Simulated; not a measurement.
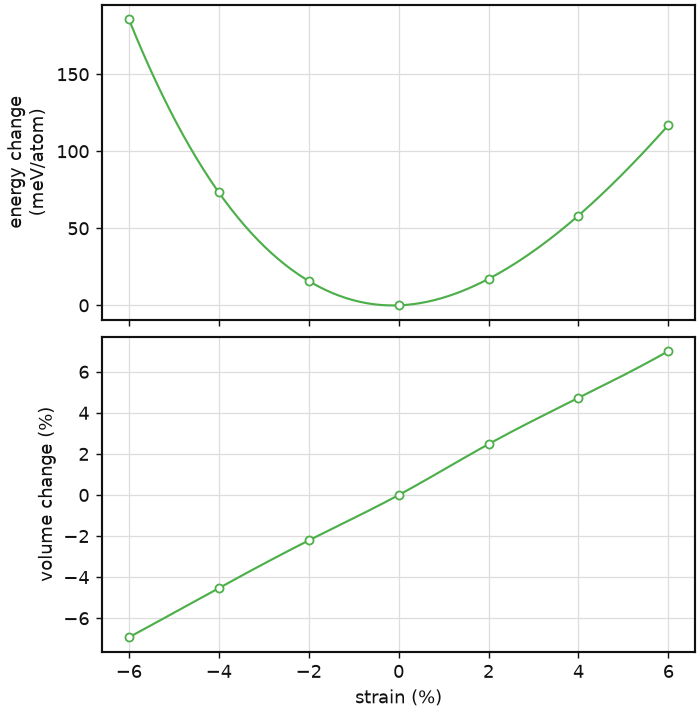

The figure shows the energy change and volume change against strain for Rh, space group P6_3/mmc (No. 194).

Cell as given: a = 2.704 Å, b = 2.704 Å, c = 4.349 Å, α = 90.00°, β = 90.00°, γ = 120.00°; 2 atoms.

Computed with an electronic-structure code: energy, stress and cell of a relaxed crystal along a series of strains, atoms and what the cell freedom names relaxed within the symmetry; plane waves with PAW datasets, Γ-centred k mesh; energies extrapolated to zero smearing. Level: r2SCAN, no spin polarisation.

- wave cutoff: 500 eV
- k mesh: 24×24×12
- occupations: Gaussian
- smearing width: 0.1 eV
- strain kind: biaxial in the ab plane
- cell freedom: length and tilt of c free

Q: Is the given structure stable along this path?

A: Yes: the energy rises on both sides of the starting structure, which is therefore a minimum along this path.

Q: What does the volume change do across the range?

A: It rises from −6.93 % at strain −6 % to 7.01 % at 6 %.

Caveats: given cell holds a small stress on this mesh.

The computed values:

```tsv
strain (%)	energy change (meV/atom)	volume change (%)
-6	186	-6.93
-4	73	-4.53
-2	16	-2.21
0	0	0.00
2	17	2.48
4	58	4.73
6	117	7.01
```

Wall time of the runs with 2 atoms in the input: r2SCAN single point, 21 s; r2SCAN cell relaxation (6 runs), 96 s to 2 min each. They ran on one thread of Intel Xeon Platinum 8375C (Ice Lake). Each time covers all that its run computed. The hosts were shared, so the times are rough. The program was a development build.
